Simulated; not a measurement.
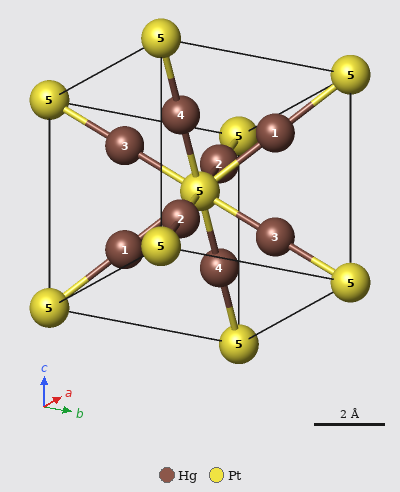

The structure as given in the input (ball-and-stick view of the cell 2 times as large as that of the calculation, set on its symmetry axes, seen at an oblique angle; atoms are numbered from 1 in the order of the input). Near neighbours in the crystal (not all of them lie inside the picture): Hg has 2 Pt at 2.75 Å; Pt has 8 Hg at 2.75 Å.

## Hg₄Pt: geometry relaxation (part 1 of 2)

System: Hg₄Pt (Im-3m, 5 atoms in the cell).
Method: DFT PBE, scalar-relativistic, plane waves, PAW, no spin polarisation.

The structure derives from an entry of the Crystallography Open Database. It belongs to a series of runs on one base structure; here: structure reported for this formula (Im-3m, No. 229). Figures and captions count atoms from 1; the log counts them from 0 in places.

Output:
```
Engine: dft, aarch64-unknown-linux-gnu
Pseudopotentials: kind: paw
Pseudopotential: Hg, paw, valence charge 20, recommended cutoff 420 eV (normal), Hg.paw
Pseudopotential: Pt, paw, valence charge 18, recommended cutoff 420 eV (normal), Pt.paw
Functional definition: PBE
  parameter kappa = 0.804
  parameter beta = 0.06672455060314922
  exchange = pbe_x(kappa = kappa, mu = beta*pi^2/3)
  correlation = pbe_c(beta = beta)
Crystal: 5 atoms, lattice volume = 127.678 Å³
Basis set: ecut = 420 eV, 2491 PW (Γ), exchange–correlation on 80×80×80 points (8 copies of the dense FFT grid, shifted against one another)
Bands: 59, of which v1, the nominal top of the filled ones, is band 49 counted from 1 (48 counted from 0)
Symmetry: 48 space group operations
Space group: Im-3m (ITA 229), of the structure as read, at distance tolerance 5.0e-5 Å
k-points: 29 of 512
Non-local potential: Hg, projectors of the file, l = 0: 3, l = 1: 2, l = 2: 2, l = 3: 1
Non-local potential: Pt, projectors of the file, l = 0: 3, l = 1: 2, l = 2: 2, l = 3: 1
PAW form: soft (Blöchl's): semilocal exchange-correlation on the pseudo side does not see the compensation charge
PAW one-centre angular grid: Hg, 590 points (default); XC on 64 Gauss nodes
PAW one-centre angular grid: Pt, 590 points (default); XC on 64 Gauss nodes
Initial density: superposition of atomic densities (neutral atoms: chi_scale 0, normalization atom), corrected by the library's trained network
Initial wavefunctions: pseudopotential atomic-orbital guess
Functional: x = pbe(κ = 0.804, μ = 0.2195149727645171), c = pbe(β = 0.06672455060314922)
SCF iter   1: F=—  HF=-67777.408281 eV  |F-HF|=—  |Δ(HF+E_count)|=         —  Δρ=4.21e-3  dr2=2.79e-2  ethr=1.77e-3  ⟨swp⟩=6.3  Hψ=5821  notcnv=0  defer=15
preconditioner: auto → Kerker (q_TF=auto, 2.611 Å⁻¹)  [metal: Δε(μ)=0.087 eV  Ē_g=10.626 eV  σ=0.100 eV  W_gap=0.44  n_scr=42 (ndim 8)  ℏωp=25.0 eV  f_vac=0.108  D(μ)=1.22/eV (n_scr^D=0)]
SCF iter   2: F=—  HF=-67777.406609 eV  |F-HF|=—  |Δ(HF+E_count)|=   1.67e-3  Δρ=1.41e-3  dr2=1.03e-3  ethr=2.84e-5  ⟨swp⟩=2.3  Hψ=2666  notcnv=0  defer=20
preconditioner: auto → Resta (q_TF=auto, 2.611 Å⁻¹)  ε∞=6.6  [insulator: Δε(μ)=0.103 eV  Ē_g=10.619 eV  σ=0.100 eV  W_gap=0.51  n_scr=42 (ndim 8)  ℏωp=25.0 eV  f_vac=0.109  D(μ)=1.19/eV (n_scr^D=0)  ε∞_Penn≈6.6]
SCF iter   3: F=—  HF=-67777.407273 eV  |F-HF|=—  |Δ(HF+E_count)|=   6.64e-4  Δρ=7.93e-4  dr2=4.31e-4  ethr=1.05e-6  ⟨swp⟩=1.9  Hψ=1958  notcnv=0  defer=20
SCF iter   4: F=—  HF=-67777.407607 eV  |F-HF|=—  |Δ(HF+E_count)|=   3.33e-4  Δρ=1.11e-4  dr2=2.81e-5  ethr=4.40e-7  ⟨swp⟩=2.0  Hψ=2341  notcnv=0  defer=20
SCF iter   5: F=—  HF=-67777.407587 eV  |F-HF|=—  |Δ(HF+E_count)|=   1.98e-5  Δρ=5.77e-5  dr2=5.76e-6  ethr=2.87e-8  ⟨swp⟩=2.0  Hψ=2299  notcnv=0  defer=20
SCF iter   6: F=—  HF=-67777.407589 eV  |F-HF|=—  |Δ(HF+E_count)|=   2.38e-6  Δρ=1.29e-5  dr2=2.79e-7  ethr=5.88e-9  ⟨swp⟩=2.0  Hψ=2410  notcnv=0  defer=20
SCF iter   7: F=-67777.407589 eV  HF=-67777.407589 eV  |F-HF|=3.11e-8  |Δ(HF+E_count)|=   2.14e-7  Δρ=3.29e-6  dr2=1.46e-8  ethr=1.02e-10  ⟨swp⟩=12.9  Hψ=10761  notcnv=0
SCF 1 converged in 7 iterations: F = -67777.407589 eV  dr2 = 1.46e-8
  greatest PAW one-centre occupation: 1.000 electrons in one spin orbital (limit 2), on the Hg atom at site 3 (counted from 0), in its partial waves of l = 0
relax step   1: F+E_penalty+E_count = -67777.40758935 eV  Δ(F+E_penalty+E_count) = +0.000e0 eV  max|allowed force component| = 4.544e-29 eV/Å  Δτ_max = 0.0000 Å  P = +0.667 GPa  Ω = 127.678 Å³  (7 SCF iters, dr2 threshold 1.00e-7 eV, accepted)
Crystal: 5 atoms, lattice volume = 129.948 Å³
Initial density: handed on by an earlier stage of this run
Initial wavefunctions: those handed on with the density
iter 1 solved again at ethr=1.40e-6 eV; its pass at ethr=3.10e-3 eV (dr2=1.37e-3 eV) is discarded
SCF iter   1: F=—  HF=-67777.408625 eV  |F-HF|=—  |Δ(HF+E_count)|=         —  Δρ=1.02e-3  dr2=1.69e-3  ethr=1.40e-6  ⟨swp⟩=2.0  Hψ=8096  notcnv=0
preconditioner: auto → Kerker (q_TF=auto, 2.603 Å⁻¹)  [metal: Δε(μ)=0.099 eV  Ē_g=10.518 eV  σ=0.100 eV  W_gap=0.50  n_scr=42 (ndim 8)  ℏωp=24.8 eV  f_vac=0.116  D(μ)=1.20/eV (n_scr^D=0)]
SCF iter   2: F=—  HF=-67777.408318 eV  |F-HF|=—  |Δ(HF+E_count)|=   3.06e-4  Δρ=4.12e-4  dr2=1.69e-4  ethr=1.40e-6  ⟨swp⟩=2.0  Hψ=1872  notcnv=0
SCF iter   3: F=—  HF=-67777.408306 eV  |F-HF|=—  |Δ(HF+E_count)|=   1.18e-5  Δρ=1.94e-4  dr2=3.87e-5  ethr=1.72e-7  ⟨swp⟩=2.2  Hψ=2524  notcnv=0
SCF iter   4: F=—  HF=-67777.408307 eV  |F-HF|=—  |Δ(HF+E_count)|=   1.73e-7  Δρ=4.61e-5  dr2=3.47e-6  ethr=3.95e-8  ⟨swp⟩=2.5  Hψ=2673  notcnv=0
SCF iter   5: F=-67777.408307 eV  HF=-67777.408307 eV  |F-HF|=1.71e-7  |Δ(HF+E_count)|=   5.30e-7  Δρ=1.48e-5  dr2=3.61e-7  ethr=5.10e-10  ⟨swp⟩=9.3  Hψ=11007  notcnv=0
SCF 2 converged in 5 iterations: F = -67777.408307 eV  dr2 = 3.61e-7
  greatest PAW one-centre occupation: 1.000 electrons in one spin orbital (limit 2), on the Hg atom at site 2 (counted from 0), in its partial waves of l = 0
relax step   2: F+E_penalty+E_count = -67777.40830727 eV  Δ(F+E_penalty+E_count) = -7.179e-4 eV  max|allowed force component| = 2.924e-29 eV/Å  Δτ_max = 0.0000 Å  P = -0.445 GPa  Ω = 129.948 Å³  energy of the carried Pulay correction = -6.948e-4 eV  (5 SCF iters, dr2 threshold 5.00e-7 eV, accepted)
Crystal: 5 atoms, lattice volume = 129.031 Å³
iter 1 solved again at ethr=1.81e-7 eV; its pass at ethr=3.10e-3 eV (dr2=1.77e-4 eV) is discarded
SCF iter   1: F=—  HF=-67777.409956 eV  |F-HF|=—  |Δ(HF+E_count)|=         —  Δρ=4.14e-4  dr2=2.74e-4  ethr=1.81e-7  ⟨swp⟩=2.2  Hψ=7006  notcnv=0
preconditioner: auto → Resta (q_TF=auto, 2.606 Å⁻¹)  ε∞=6.6  [insulator: Δε(μ)=0.100 eV  Ē_g=10.550 eV  σ=0.100 eV  W_gap=0.50  n_scr=42 (ndim 8)  ℏωp=24.9 eV  f_vac=0.114  D(μ)=1.20/eV (n_scr^D=0)  ε∞_Penn≈6.6]
SCF iter   2: F=—  HF=-67777.409907 eV  |F-HF|=—  |Δ(HF+E_count)|=   4.93e-5  Δρ=1.68e-4  dr2=3.06e-5  ethr=1.81e-7  ⟨swp⟩=2.0  Hψ=2641  notcnv=0
SCF iter   3: F=—  HF=-67777.409904 eV  |F-HF|=—  |Δ(HF+E_count)|=   2.91e-6  Δρ=8.79e-5  dr2=6.65e-6  ethr=3.13e-8  ⟨swp⟩=2.0  Hψ=1847  notcnv=0
SCF iter   4: F=—  HF=-67777.409904 eV  |F-HF|=—  |Δ(HF+E_count)|=   1.01e-7  Δρ=4.06e-5  dr2=1.73e-6  ethr=6.79e-9  ⟨swp⟩=1.0  Hψ=1711  notcnv=0
SCF iter   5: F=-67777.409904 eV  HF=-67777.409904 eV  |F-HF|=2.20e-9  |Δ(HF+E_count)|=   7.82e-8  Δρ=8.80e-6  dr2=9.33e-8  ethr=5.04e-10  ⟨swp⟩=8.1  Hψ=9788  notcnv=0
SCF 3 converged in 5 iterations: F = -67777.409904 eV  dr2 = 9.33e-8
relax step   3: F+E_penalty+E_count = -67777.40990373 eV  Δ(F+E_penalty+E_count) = -1.596e-3 eV  max|allowed force component| = 3.860e-29 eV/Å  Δτ_max = 0.0000 Å  P = -0.012 GPa  Ω = 129.031 Å³  energy of the carried Pulay correction = -4.155e-4 eV  (5 SCF iters, dr2 threshold 4.94e-7 eV, accepted)
Initial wavefunctions: pseudopotential atomic-orbital guess (no wavefunctions were taken with the density)
iter 1 solved again at ethr=7.08e-8 eV; its pass at ethr=3.10e-3 eV (dr2=6.94e-5 eV) is discarded
SCF iter   1: F=—  HF=-67777.407963 eV  |F-HF|=—  |Δ(HF+E_count)|=         —  Δρ=2.74e-4  dr2=2.66e-6  ethr=7.08e-8  ⟨swp⟩=3.0  Hψ=10148  notcnv=0
preconditioner: auto → Resta (q_TF=auto, 2.606 Å⁻¹)  ε∞=6.6  [insulator: Δε(μ)=0.100 eV  Ē_g=10.553 eV  σ=0.100 eV  W_gap=0.50  n_scr=42 (ndim 8)  ℏωp=24.9 eV  f_vac=0.114  D(μ)=1.20/eV (n_scr^D=0)  ε∞_Penn≈6.6]
SCF iter   2: F=—  HF=-67777.409705 eV  |F-HF|=—  |Δ(HF+E_count)|=   1.74e-3  Δρ=1.39e-4  dr2=6.12e-7  ethr=2.72e-9  ⟨swp⟩=2.7  Hψ=2609  notcnv=0
SCF iter   3: F=—  HF=-67777.410293 eV  |F-HF|=—  |Δ(HF+E_count)|=   5.89e-4  Δρ=1.61e-5  dr2=1.24e-7  ethr=6.25e-10  ⟨swp⟩=2.2  Hψ=2553  notcnv=0
SCF iter   4: F=—  HF=-67777.410299 eV  |F-HF|=—  |Δ(HF+E_count)|=   5.30e-6  Δρ=4.59e-6  dr2=1.41e-8  ethr=1.27e-10  ⟨swp⟩=2.0  Hψ=2363  notcnv=0
SCF iter   5: F=—  HF=-67777.410299 eV  |F-HF|=—  |Δ(HF+E_count)|=   4.21e-7  Δρ=1.34e-6  dr2=3.39e-9  ethr=1.43e-11  ⟨swp⟩=2.0  Hψ=2043  notcnv=0
SCF iter   6: F=—  HF=-67777.410299 eV  |F-HF|=—  |Δ(HF+E_count)|=   1.95e-8  Δρ=5.09e-7  dr2=8.22e-10  ethr=3.46e-12  ⟨swp⟩=2.0  Hψ=2304  notcnv=0
SCF iter   7: F=—  HF=-67777.410299 eV  |F-HF|=—  |Δ(HF+E_count)|=  9.60e-10  Δρ=1.83e-7  dr2=1.17e-10  ethr=1.00e-12  ⟨swp⟩=2.0  Hψ=2403  notcnv=0
SCF iter   8: F=-67777.410299 eV  HF=-67777.410299 eV  |F-HF|=1.46e-11  |Δ(HF+E_count)|=  1.46e-10  Δρ=4.35e-8  dr2=7.00e-12  ethr=1.00e-12  ⟨swp⟩=5.9  Hψ=6542  notcnv=0
SCF 4 converged in 8 iterations: F = -67777.410299 eV  dr2 = 7.00e-12
relax step   4: F+E_penalty+E_count = -67777.41029922 eV  Δ(F+E_penalty+E_count) = -3.955e-4 eV  max|allowed force component| = 3.681e-29 eV/Å  Δτ_max = 0.0000 Å  P = -0.014 GPa  Ω = 129.031 Å³  stress off target by 1.42e-2 GPa  SCF on the basis re-selected at this cell (its energy is not comparable with the rows above)  (8 SCF iters)
```

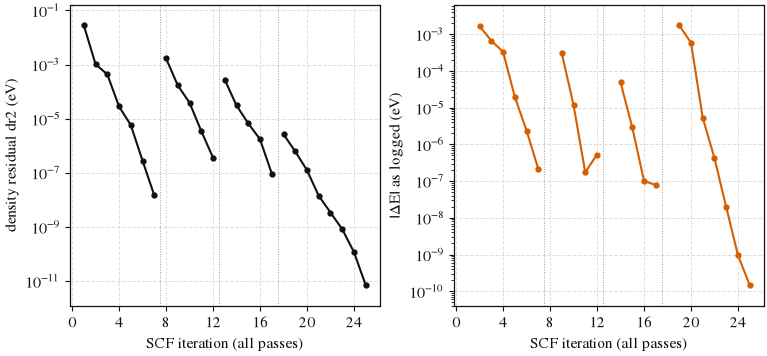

Convergence of the self-consistent field: density residual dr2 and size of the energy change against the SCF iteration. The dotted lines part the SCF passes of the relaxation: geometry steps, rejected trials and re-solves on a re-selected basis. The passes take 7, 5, 5 and 8 iterations.

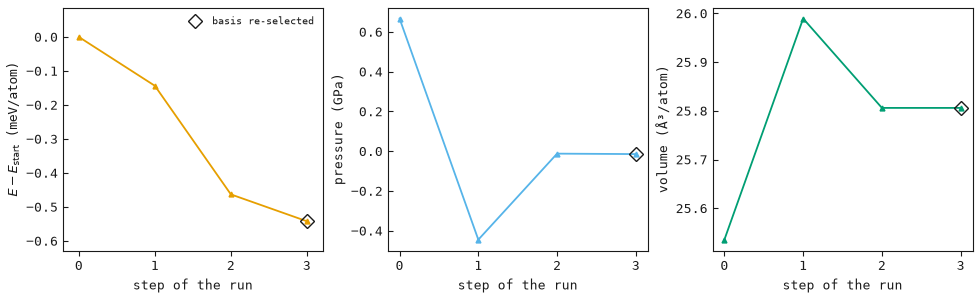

Progress of the relaxation, step by step (the first geometry is step 0 here and step 1 in the log). No atom moves by more than 0.005 Å relative to the cell. The energy falls by 0.5 meV per atom in 2 geometry steps. All forces vanish by symmetry, so only the cell relaxes. The pressure goes from 0.67 to −0.01 GPa. A last SCF at the same geometry on a re-selected plane-wave basis shifts the energy by −0.1 meV per atom.

```
basis re-selected at this cell: Δ(F+E_penalty+E_count) = -3.955e-4 eV, ΔP = -0.002 GPa vs the last step (what re-selecting the basis moved, of the pressure what is left beyond the Pulay correction that the steps carried, after the strain that the cell walked since its last selection, with what the two solves' SCF thresholds leave and, on support functions, any second-order correction that the steps lacked; it is no measure of the basis error at this ecutwfc). This SCF's stress stands 1.42e-2 GPa from its target on what of the cell is left free (relax.cell.stress_tol is 5.00e-2 GPa) and its largest allowed force component is 3.68e-29 eV/Å (relax.f_tol is 1.00e-2 eV/Å): within both
SCF converged after 8 iterations
Free energy (F): -67777.410299 eV
Harris-Foulkes:  -67777.410299 eV  (|F-HF|=1.46e-11)
Internal energy: -67777.404293 eV  (E = F + TS)
E sigma→0 (E₀):  -67777.407296 eV
Entropy (-TS):   -0.006006 eV (-1.201 meV/atom)
Fermi energy:    13.255478 eV
--- Per-component energies (eV) ---
  E_band       = -2009.661214
  E_kinetic    = 3052.081650
  E_local      = -13927.658181  (includes V_loc(G=0)·N_el)
  E_nonlocal   = 487.778013
  E_hartree    = 5892.350608
  E_xc         = -1143.678515
  E_vxc        = -1352.133995  (∫ρ·V_xc dr)
  E_paw        = -49231.329432  (= ΣΔE_a)
  E_vpaw       = -2054.434038  (= ΣTr[D̂ρ^β])
  E_aug_tail   = 0.003890  (compensation charges beyond the density's cutoff)
  E_ewald      = -12906.952325
  E_smearing   = -0.006006  (= −TS)
  E_closure    = 0.000000  (closes the sum)
  Σ components = -67777.410299   (vs F -67777.410299, Δ=0.00e0)
```

The PBE cell relaxation behind this (5 atoms in its input) needed 47 s (wall time) on one thread of Arm Neoverse V2, with a peak memory of 0.48 GiB. Launch command: `dft run input.yaml --threads 1 --pin off --max-ram 2560MiB --backend cpu --events-out ev --progress --plain --runs-dir out`. The host was shared, so the time is rough. The program was a development build.
